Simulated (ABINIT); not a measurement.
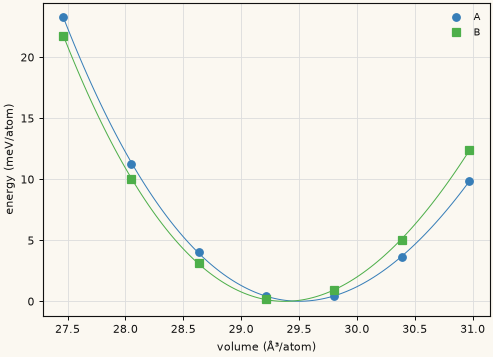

The figure compares two calculations of the energy against volume, each curve from its own zero. The first is for InTe, space group Fm-3m (No. 225).

The cell holds 2 atoms.

Calculation (ABINIT 10.8.3): plane-wave DFT, no spin polarisation; energies at scaled volumes of the given cell, shape and fractions fixed, counted from the fit's minimum, third-order Birch-Murnaghan fit. Level: AM05.

| setting | value |
| --- | --- |
| k mesh | 8×8×8 |
| occupations | Fermi–Dirac |
| smearing width | 0.05 eV |
| potentials | JTH PAW PBE v2.0 |
| wave cutoff | 462.6 eV |
| program settings | ecut fine grid 925.187 eV |

In the second, the level changes from AM05 to WC.

Which of A and B is the second calculation, and what did the change do?

B. The equilibrium volume falls from 29.50 to 29.38 Å³/atom (−0.4 %) and the bulk modulus rises from 46.8 to 50.0 GPa (+6.8 %).

For both, limits of the calculation: pressures at fixed basis lie under the slope of the energies; the cutoff is too low for a sound stress, which is left out.

V0 and the bulk modulus come from third-order Birch–Murnaghan fits.

Wall time of the runs with 2 atoms in the input: WC equation of state, 83 s; AM05 equation of state, 1.9 min. They ran on one thread of Arm Neoverse V2. Launch command: `abinit run.abi > log 2>&1`. The times give a sense of scale, and aren't a controlled comparison. The hosts were shared with other jobs.
